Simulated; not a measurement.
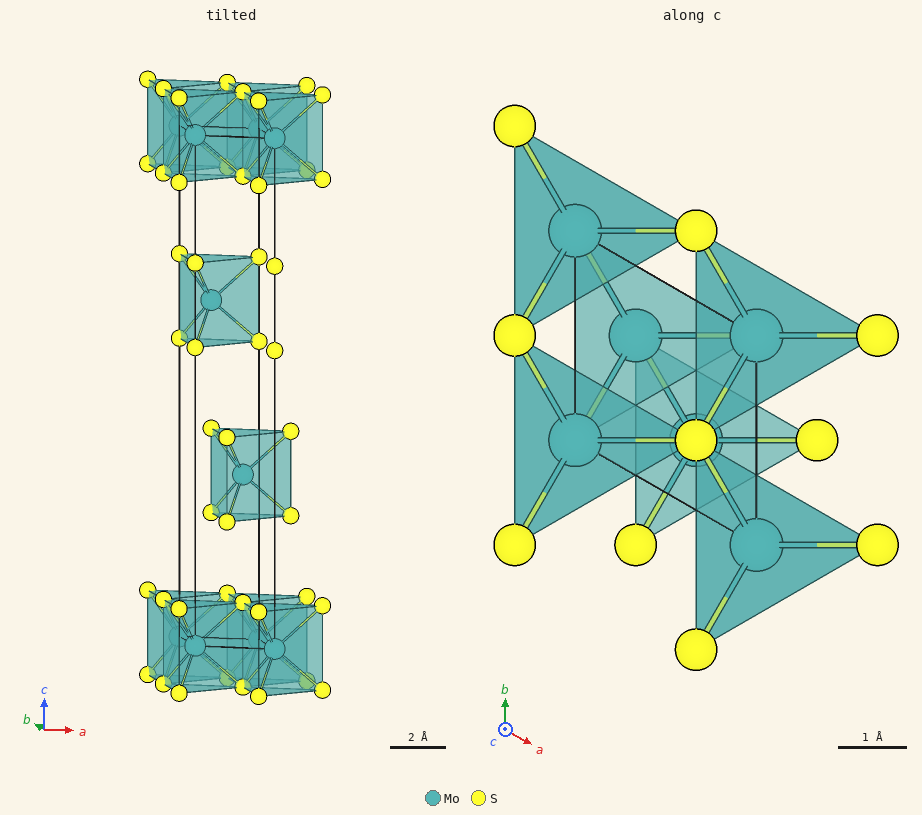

Crystal structure, polyhedral style, seen slightly off an axis and along the c axis. One conventional unit cell is framed, with atoms on its boundary repeated. Some atoms of the next cells are drawn as well.

MoS2, space group R3m (No. 160), a = 3.11 Å, b = 3.11 Å, c = 18.99 Å, α = 90.00°, β = 90.00°, γ = 120.00°.

Calculation details: unnamed code, DFT PBEsol, scalar-relativistic, plane waves, PAW; a basis cut at 420 eV, 12×12×2 k-mesh, Gaussian smearing of 0.02 eV, no spin polarisation.

### What does the calculation say: metal or gapped?

A semiconductor at this level, with a gap of 1.05 eV.

### What is the computed pressure?

The computed pressure is 1.9 GPa (compressed: it would expand). The stress isn't hydrostatic: its largest component is 2.8 GPa in size.

The starting point was a structure listed in the Materials Project. Later steps of the study changed the cell or its atoms. It went into a calculation with the program.

Cost: the run behind this (9 atoms in its input, 3 SCF iterations) took 1.8 min (wall time) on one thread of Intel Xeon Platinum 8259CL (Skylake/Cascade Lake), with a peak memory of 0.55 GiB. The host was shared with other jobs. The program was a development build.
